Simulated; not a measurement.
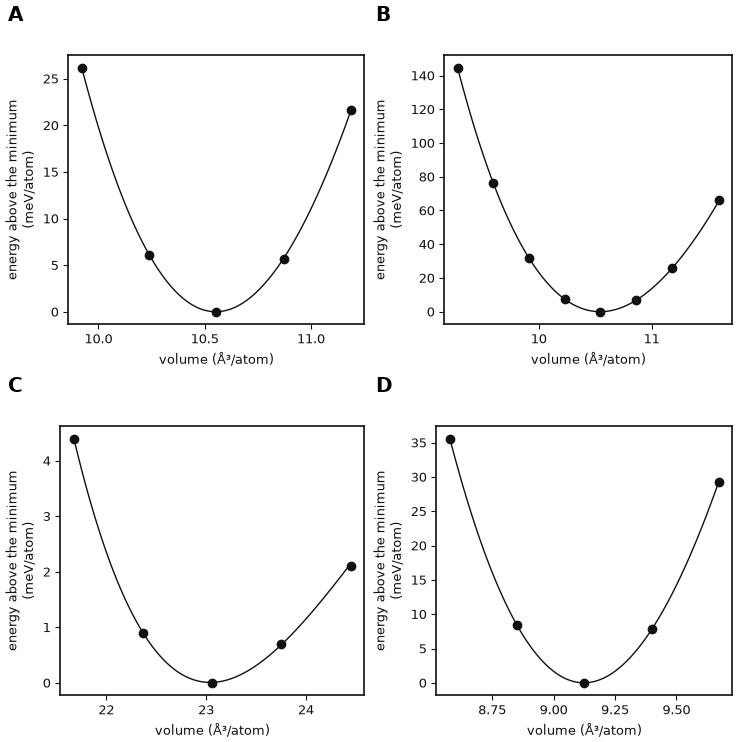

Each panel shows the energy above the minimum against volume for one of these solids: CaHI, P4/nmm (No. 129); CoSi, P2_13 (No. 198); Cr₂B, I4/mcm (No. 140); YNi₂B₂C, I4/mmm (No. 139).

How it was computed, with an electronic-structure code: third-order Birch-Murnaghan fit to density functional energies at scaled volumes of the given relaxed cell, shape and atoms relaxed at each volume (as far as symmetry leaves them free); energies count from the fitted minimum; plane waves with PAW datasets, Γ-centred k mesh. Level: PBEsol, no spin polarisation.

Q: Match the panels to the solids.

A: A is YNi₂B₂C (energy above the minimum from 0.0 meV/atom to 26.2 meV/atom, V0 10.55 Å³/atom, B0 200 GPa); B is CoSi (energy above the minimum from −0.1 meV/atom to 144.7 meV/atom, V0 10.54 Å³/atom, B0 240 GPa); C is CaHI (energy above the minimum from 0.0 meV/atom to 4.4 meV/atom, V0 23.04 Å³/atom, B0 12.1 GPa); D is Cr₂B (energy above the minimum from 0.0 meV/atom to 35.6 meV/atom, V0 9.123 Å³/atom, B0 314 GPa).

For CaHI, limits of the calculation: pressure derivative unusual.

For CoSi, limits of the calculation: no spin polarisation, a magnetic state may lie lower.

For Cr₂B, limits of the calculation: no spin polarisation, a magnetic state may lie lower.

For YNi₂B₂C, limits of the calculation: no spin polarisation, a magnetic state may lie lower.

Wall-clock times, where recorded: PBEsol relaxation (7 runs, 8 atoms), 32 to 60 s each on 2 threads; PBEsol cell relaxation (4 runs, 6 to 8 atoms), 14 s to 1.8 min each on 2 to 4 threads; PBEsol fixed-volume relaxation (12 runs, 6 atoms), 30 to 72 s each on 1 to 2 threads. They ran on various Arm Neoverse and Intel Xeon processors. Each time covers all that its run computed. The hosts were shared, so the times are rough. The program was a development build.
